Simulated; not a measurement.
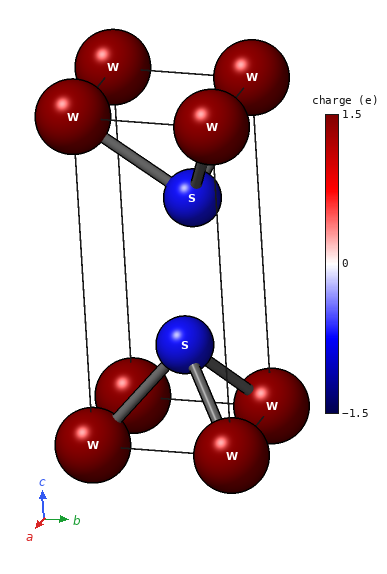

Ball-and-stick drawing of the structure, looking slightly off an axis. The parallelepiped is the cell (the run's own, in a reduced setting). The atoms of this WS2 cell are coloured by their Bader charge.

Electronic-structure method: unnamed code, DFT PBE+D3(BJ), scalar-relativistic, plane waves, PAW. Parameters: E_cut = 420 eV, k-points about 0.19 Å⁻¹ apart, Gaussian smearing of 0.02 eV, no spin polarisation.

Q: Interpret the colouring.

A: Most positive: W; most negative: S. Charges: about W +1.4 e; S -0.7 e.

The structure comes from a structure as deposited in the Crystallography Open Database. Earlier steps of the study may have refined or changed the cell and positions. The program was used for an electronic-structure calculation on it.

Timing: a run of the PBE+D3(BJ) single point behind this (3 atoms in its input) took 48 s on one thread of AMD EPYC 9R45 (Zen 5). The host was shared, and the program was a development build.
